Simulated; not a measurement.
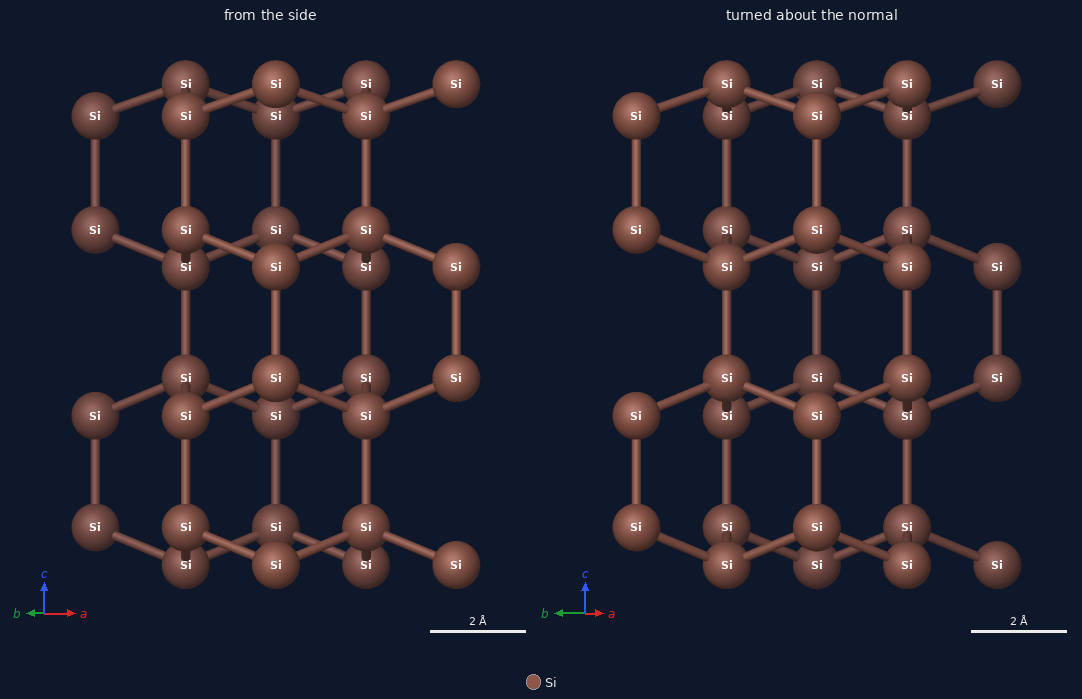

A ball-and-stick picture of a periodic slab, seen from the side and turned about the normal. The surface normal points up in side views; the vacuum is left out. 2×2 cells are drawn in the plane, with atoms at the edges repeated.

The cell holds 8 Si. The slab was cut from bulk Si (P6_3/mmc).

**Estimate the thickness.**

About 10 Å from the lowest to the highest atom.

**Go down through the slab and list the planes.**

Eight planes: Si / Si / Si / Si / Si / Si / Si / Si.

**Which lattice plane is parallel to the surface?**

(0 0 1).

The numbers come from an electronic-structure code, DFT PBEsol, scalar-relativistic, plane waves, PAW, using plane waves up to 420 eV, a 9×9×1 sampling of the Brillouin zone, Gaussian smearing of 0.05 eV, no spin polarisation.

**How much energy takes an electron from the Fermi level to the vacuum on each side?**

4.73 eV at the top and 4.86 eV at the bottom.

It goes back to a structure based on an entry of the Materials Project, from which, or from its relaxed cell, a slab was cut. The atoms were relaxed in a fixed cell with DFT PBEsol, scalar-relativistic, plane waves, PAW, but for four held in place.

Some atoms or directions were held in place while the rest relaxed, and force components of up to 0.7 eV/Å remain.

Cost: a run of the PBEsol relaxation behind this (8 atoms in its input) took 9.5 s of wall time on 2 threads of Intel Xeon 6975P-C (Granite Rapids), with a peak memory of 0.57 GiB. Command: `dft run input.yaml --threads 2 --pin off --max-ram 5120MiB --backend cpu --events-out ev --progress --plain --runs-dir out`. The host was shared with other jobs. The program was a development build.
